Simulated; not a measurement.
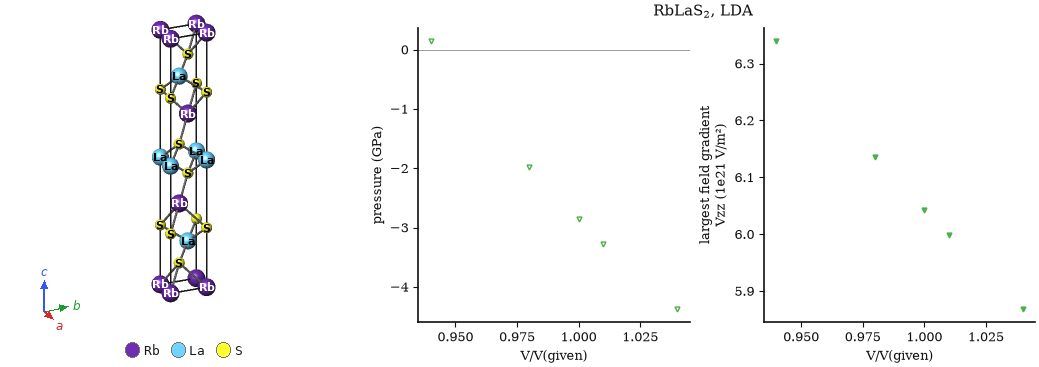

Method: periodic Kohn-Sham DFT of a crystal at fixed atoms, scaled to the stated factor times the given cell; pressure positive in compression. Level: LDA.

- method: frozen-core PAW
- relativity: scalar
- k mesh: 7×7×7
- occupations: Fermi–Dirac
- smearing width: 0.01 eV
- wave cutoff: 420 eV
- PAW set: soft_2

Cell as given: a = 8.036 Å, b = 8.036 Å, c = 8.036 Å, α = 31.01°, β = 31.01°, γ = 31.01°; 4 atoms.

Figure. Pressure and largest field gradient Vzz against V/V(given) for RbLaS₂, space group R-3m (No. 166). The conventional cell is drawn beside the plot.

V(given) is 30.54 Å³/atom.

The pressure falls from 0.138 GPa at V/V(given) 0.94 to −4.368 GPa at 1.04, and changes sign near 0.94. The largest field gradient Vzz falls from 6.339 1e21 V/m² at V/V(given) 0.94 to 5.869 1e21 V/m² at 1.04. The volume at zero pressure from a fit of the pressures is 28.8 Å³/atom. The bulk modulus from that fit is 54.3 GPa.

Caveats: PAW files made with PBE; field gradient without spin-orbit coupling on heavy atoms; no spin-orbit coupling on heavy atoms; the atomic fractions, and in a volume scan the shape, are frozen while scaling, which makes layered, chain and framework solids too stiff.

One of the inputs:
```
crystal:
  lattice:
    - [2.1480010534, 1.2401489864, 7.64333]
    - [-2.1480010534, 1.2401489864, 7.64333]
    - [0.0, -2.4802979728, 7.64333]
  atoms:
    - { symbol: Rb, position: [0.0, 0.0, 0.0] }
    - { symbol: La, position: [0.5, 0.5, 0.5] }
    - { symbol: S, position: [0.2337, 0.2337, 0.2337] }
    - { symbol: S, position: [0.7663, 0.7663, 0.7663] }
kpoints:
  mp_grid: { grid: [7, 7, 7] }
  band_path:
    path:
      - [0.0, 0.0, 0.0]
      - [0.5, 0.5, 0.5]
      - [0.8157827626, 0.1842172374, 0.5]
      - [0.5, -0.1842172374, 0.1842172374]
      - [0.5, 0.0, 0.0]
      - [0.0, 0.0, 0.0]
      - [0.3421086187, -0.3421086187, 0.0]
      - [0.6578913813, 0.0, 0.3421086187]
      - [0.5, 0.0, 0.5]
    npoints: 14
scf:
  occupations: { method: fermi_dirac, width: 0.01 }
hamiltonian:
  xc: lda
  pseudopotentials: { kind: paw }
output:
  forces: true
  stress: true
  eigenvalues: true
  efg: { contact_densities: true }
  populations: true
  bader: true
  dos: { projected: true, de: 0.2, e_range: [-14, 8] }
  write_density: true
  write_potential: true
  elf: true
  volumetric_format: npy
```

Run as:
```bash
dft run input.yaml --threads 1 --pin off --max-ram 4096MiB --backend cpu --events-out ev --progress --plain --runs-dir out
```

Run times: 5 timed runs behind this (inputs of 4 atoms) needed 4.6 to 25 s of wall time each (median 4.8 s), on one thread of Intel Xeon 6975P-C (Granite Rapids). The hosts were shared, so the times are rough. The program was a development build.
